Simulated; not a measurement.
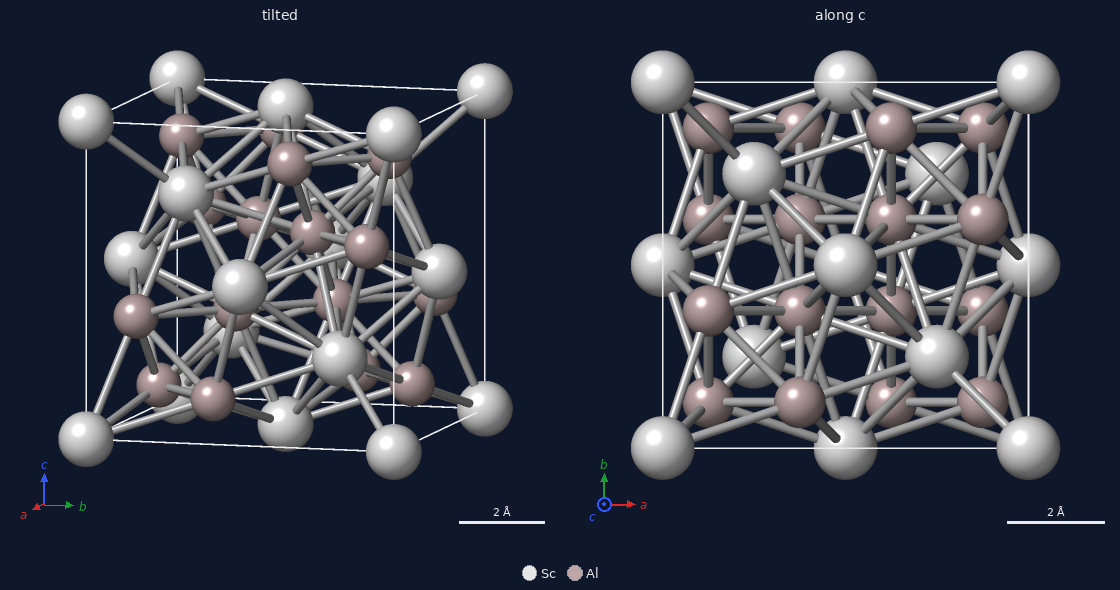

The crystal in a ball-and-stick representation, seen slightly off an axis and along the c axis. Thin lines show the conventional unit cell, with boundary atoms drawn in all their periodic places.

ScAl₂, cubic Laves phase (C15, MgCu₂ type), space group Fd-3m (No. 227), a = 7.587 Å, b = 7.587 Å, c = 7.587 Å, α = 90.00°, β = 90.00°, γ = 90.00°. It goes back to a structure listed in the Materials Project. Earlier steps of the study may have refined or changed the cell and positions. The program was used for an electronic-structure calculation on it.

This one geometry was computed with an electronic-structure code (DFT, plane waves, PAW) at three levels of theory: r2SCAN, PBEsol and PBE.

**Which level gives the highest pressure at this volume, and what does that say about its equilibrium volume?**

Highest: PBE (0.0 GPa), which points to the largest equilibrium volume. Lowest, with the smallest volume: PBEsol (-2.1 GPa). Levels within 0.5 GPa of each other can't be told apart.

**How does the band gap change with the level of theory?**

All levels give a metal.

**Collect the results in a table.**

| level | cutoff (eV) | k-mesh of the run's cell | gap (eV) | pressure (GPa) |
| --- | --- | --- | --- | --- |
| r2SCAN | 500 | 8×8×8 | metal | -1.1 |
| PBEsol | 420 | 8×8×8 | metal | -2.1 |
| PBE | 420 | 8×8×8 | metal | 0.0 |

Gaps are taken on the k-mesh, the band path or extra points of each run.

Wall times with 6 atoms in the input: PBEsol single point, 49 s; PBE single point, 53 s; r2SCAN single point, 65 s. They ran on one thread of Intel Xeon Platinum 8375C (Ice Lake). Launch command: `dft run input.yaml --threads 1 --pin off --max-ram 2560MiB --backend cpu --events-out ev --progress --plain --runs-dir out`. Each time covers all that its run computed. The hosts were shared with other jobs. The program was a development build.
